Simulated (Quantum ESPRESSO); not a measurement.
**A series of single points on FePt**

System: FePt (2 atoms in the cell).
Method: Kohn-Sham DFT of a periodic cell, r2SCAN, SG15 PBE 1.2, spin-polarised (Quantum ESPRESSO 7.5).

The 7 runs differ only in the geometry, by an even scaling of the cell at fixed fractional positions. The structure derives from an entry of the Crystallography Open Database.

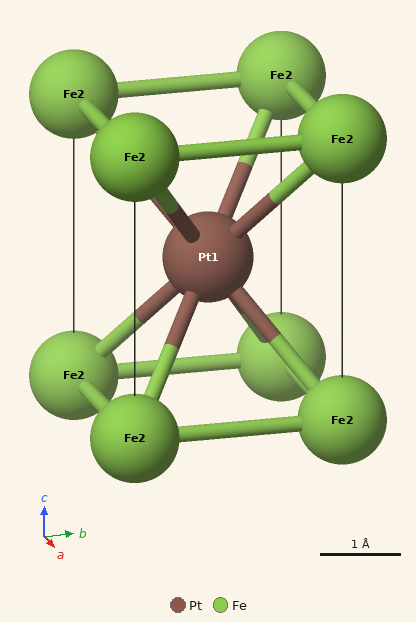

Figure 1. The structure of run 4 (ball-and-stick view of the cell of the calculation, seen slightly off an axis; atoms are numbered from 1 in the order of the input).

**Input of run 4**
```
&CONTROL
  calculation = 'scf'
  prefix = 'pwscf'
  outdir = './tmp'
  pseudo_dir = './pseudo'
  tprnfor = .true.
  disk_io = 'nowf'
/
&SYSTEM
  ibrav = 0
  nat = 2
  ntyp = 2
  ecutwfc = 70
  nbnd = 28
  input_dft = 'r2scan'
  occupations = 'smearing'
  smearing = 'fd'
  degauss = 0.00367493
  nspin = 2
  starting_magnetization(1) = 0
  starting_magnetization(2) = 0.1875
  nosym = .true.
  nr1 = 32
  nr2 = 32
  nr3 = 40
/
&ELECTRONS
  conv_thr = 1d-08
  electron_maxstep = 120
  mixing_beta = 0.3
/
ATOMIC_SPECIES
Pt   195.0840 Pt_ONCV_PBE-1.2.upf
Fe    55.8450 Fe_ONCV_PBE-1.2.upf
CELL_PARAMETERS angstrom
   2.7235000000    0.0000000000    0.0000000000
   0.0000000000    2.7235000000    0.0000000000
   0.0000000000    0.0000000000    3.7200000000
ATOMIC_POSITIONS crystal
Pt     0.5000000000    0.5000000000    0.5000000000
Fe     0.0000000000    0.0000000000    0.0000000000
K_POINTS automatic
4 4 3 0 0 0
```

Command:
```bash
OMP_NUM_THREADS=1 mpirun -n 2 pw.x -nk 2 -in pw.in > pw.out
```

Run 6 differs from it as follows:
```diff
-   2.7235000000    0.0000000000    0.0000000000
-   0.0000000000    2.7235000000    0.0000000000
-   0.0000000000    0.0000000000    3.7200000000
+   2.7593396363    0.0000000000    0.0000000000
+   0.0000000000    2.7593396363    0.0000000000
+   0.0000000000    0.0000000000    3.7689529822
```

**Results, with one run withheld**

```tsv
run	volume per atom (Å³)	free energy per atom, from the lowest run given (meV)
1	12.969	47.15
2	13.245	22.17
3	13.521	6.77
4	13.796	0.00
5	14.072	1.01
6	14.348	?
7	14.624	23.17
```

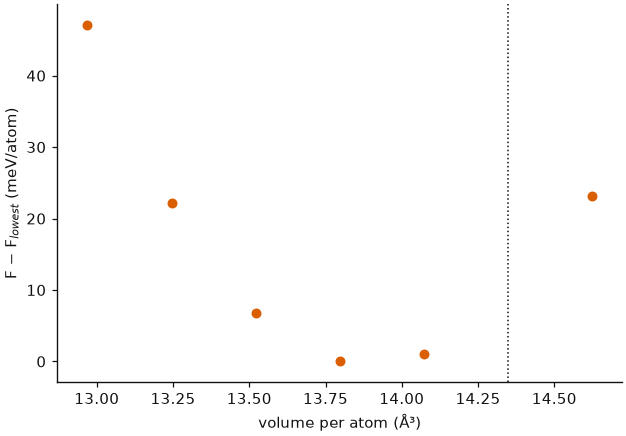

Figure 2. Free energy per atom of the runs given; the dotted line marks run 6.

What should run 6 give?

A cubic polynomial in V^(−2/3) (the Birch–Murnaghan form), fitted to the 6 runs given, misses them by at most 0.02 meV per atom. With x = V^(−2/3) − 0.17477 Å⁻², it reads F = 1.7343 + 2513.4 x + 7.1445e+05 x² + 7.1501e+05 x³ (meV per atom). At run 6 it gives 8.94 meV per atom, and the run itself gives 8.94. The fit has its minimum at 13.897 Å³ per atom, where V d²F/dV² gives 218 GPa. Cell shape and fractional positions are held, so this is the stiffness under even scaling; the relaxed bulk modulus wasn't computed.

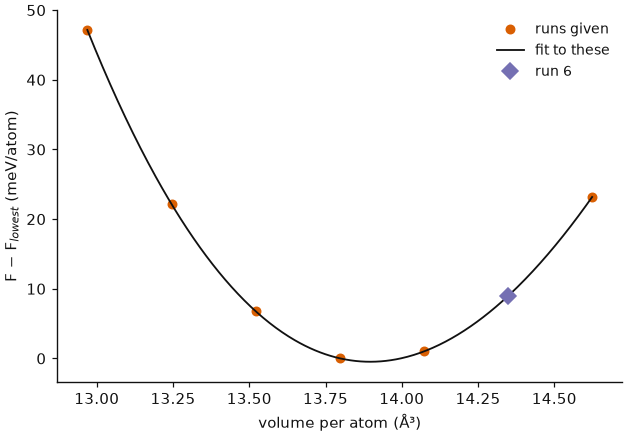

Figure 3. The fit and the withheld run.

**Some lines of the output (run 6)**
```
[...]
     total energy              =    -479.38831056 Ry
     total energy              =    -479.38885234 Ry
     total energy              =    -479.38893044 Ry
     total energy              =    -479.38898171 Ry
     total energy              =    -479.38900855 Ry
     total energy              =    -479.38901990 Ry
     total energy              =    -479.38902084 Ry
     total energy              =    -479.38902086 Ry
     total energy              =    -479.38902113 Ry
     total energy              =    -479.38902114 Ry
     total energy              =    -479.38902116 Ry
     the Fermi energy is    20.3198 ev
!    total energy              =    -479.38902116 Ry
     The total energy is F=E-TS. E is the sum of the following terms:
```

Notes: Further notes kept with the run: potentials made for another functional. Notes on the run: SCF correction compared to forces is large. Points of doubt noted for this run: coarse mesh; potentials made for another functional. Spin–orbit coupling is left out, which matters for Pt. The k-point mesh is coarse for a cell of this size, so the results may not be converged.

Run times: 7 timed runs behind this (r2SCAN single point; inputs of 2 atoms) took 69 to 80 s of wall time each (median 76 s), on 2 MPI ranks of Arm Neoverse V1. The hosts were shared with other jobs.
